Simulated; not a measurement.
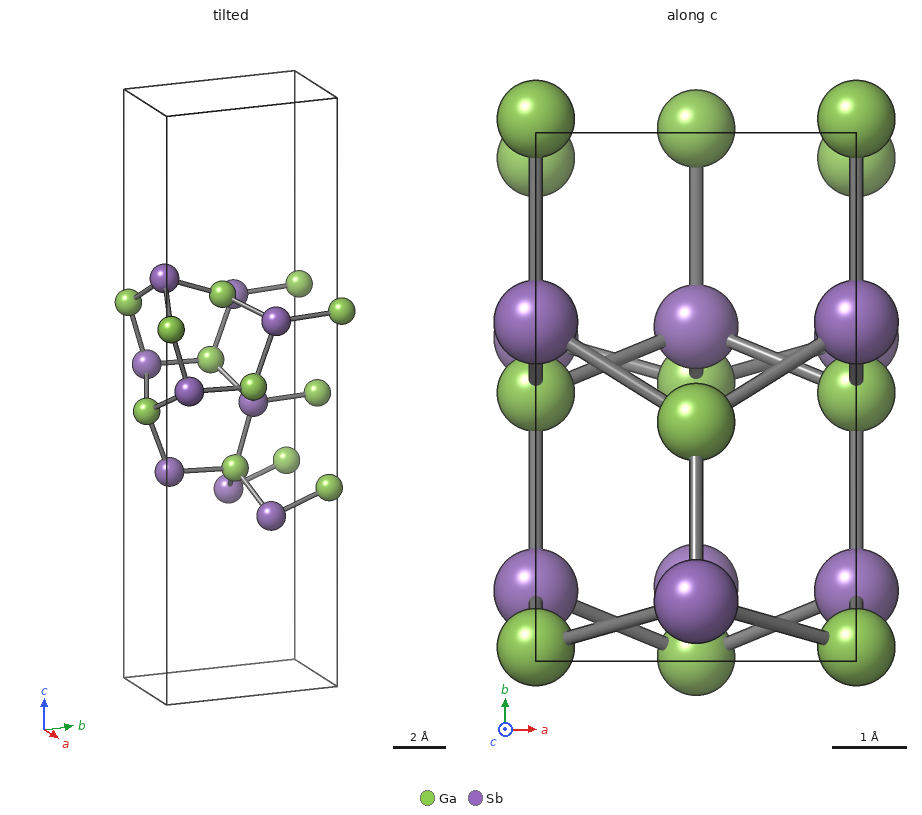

An orthographic ball-and-stick view of the structure, slightly off an axis and along the c axis. The frame is the simulation cell; atoms at its boundary are shown with their periodic copies.

- Its composition is GaSb.
- In the cell are 6 Ga, 6 Sb, which makes 6 formula units.
- Ga takes three kinds of site: two a cell with three Sb in a distorted trigonal planar arrangement at about 2.6 to 2.7 Å; two a cell with four Sb in a distorted tetrahedral arrangement at about 2.7 to 2.8 Å; two a cell with four Sb in a tetrahedral arrangement at about 2.7 Å. Sb takes three kinds of site: two a cell with three Ga in a trigonal pyramidal arrangement at about 2.6 to 2.7 Å; two a cell with four Ga in a distorted tetrahedral arrangement at about 2.7 to 2.8 Å; two a cell with four Ga in a tetrahedral arrangement at about 2.7 Å.
- The contacts within bonding distance build GaSb layers parallel to (001).

The structure comes from a structure based on an entry of the Materials Project, from which, or from its relaxed cell, a slab was cut. The atoms were relaxed in a fixed cell with DFT PBE, scalar-relativistic, plane waves, PAW.

Run time: the PBE relaxation behind this (12 atoms in its input) needed 21 min (wall time) on one thread of Arm Neoverse V2, with a peak memory of 1.3 GiB. Command: `dft run input.yaml --threads 1 --pin off --max-ram 2560MiB --backend cpu --events-out ev --progress --plain --runs-dir out`. The host was shared with other jobs. The program was a development build.
